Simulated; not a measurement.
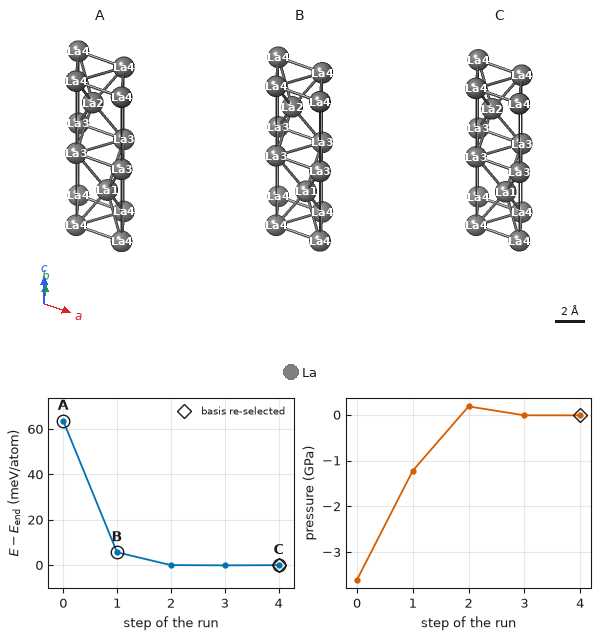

Frames of a relaxation of a crystal of La (set up in P6_3/mmc), marked on the history of the run. Style: ball-and-stick. Shown: the cell of the calculation, from a free direction.

The run lets cell and atoms move.

The calculation used an electronic-structure code, Kohn-Sham DFT of a periodic cell, LDA, built-in PAW.

Input
```yaml
crystal:
  lattice:
    - [3.77, 0.0, 0.0]
    - [-1.885, 3.2649157723, 0.0]
    - [0.0, 0.0, 12.159]
  atoms:
    - { symbol: La, position: [0.6666666667, 0.3333333333, 0.25] }
    - { symbol: La, position: [0.3333333333, 0.6666666667, 0.75] }
    - { symbol: La, position: [0.0, 0.0, 0.5] }
    - { symbol: La, position: [0.0, 0.0, 0.0] }
hamiltonian:
  xc: lda
  pseudopotentials: { kind: paw }
kpoints:
  mp_grid: { grid: [8, 8, 3] }
scf:
  occupations: { method: fermi_dirac, width: 0.05 }
output:
  forces: true
  stress: true
  eigenvalues: true
  write_density: true
  write_potential: true
  elf: true
  volumetric_format: npy
relax:
  f_tol: 0.01
  max_steps: 40
  cell: { stress_tol: 0.05 }
```

Command:
```bash
dft run input.yaml --threads 2 --pin off --max-ram 5632MiB --backend cpu --events-out ev --progress --plain --runs-dir out
```

> What happens along the run?

No atom moves by more than 0.005 Å relative to the cell. Cell: a = b 3.770 → 3.593 Å (−4.7 %), c 12.159 → 11.544 Å (−5.1 %). Volume −13.8 %. Near-neighbour distances that change, for instance: La1–La3 3.739 → 3.554 Å, La1–La1 3.770 → 3.593 Å. The space group stays P6_3/mmc (No. 194). The energy falls by 63.6 meV per atom in 3 accepted moves (4 points after the start). All forces vanish by symmetry, so only the cell relaxes. The pressure goes from −3.60 to −0.01 GPa. The SCF was repeated once at an unchanged geometry on a basis and grid sized afresh for the cell, which shifted the energy by 0.1 meV per atom at most. Energy changes below include the shifts from bases selected anew. From step 0 to 1: volume −9.9 %, energy −57.9 meV per atom. From step 1 to 4: volume −4.2 %, energy −5.7 meV per atom.

The LDA cell relaxation behind this (4 atoms in its input) took 17 s on 2 threads of Arm Neoverse V2, with a peak memory of 0.43 GiB. The host was shared with other jobs. The program was a development build.
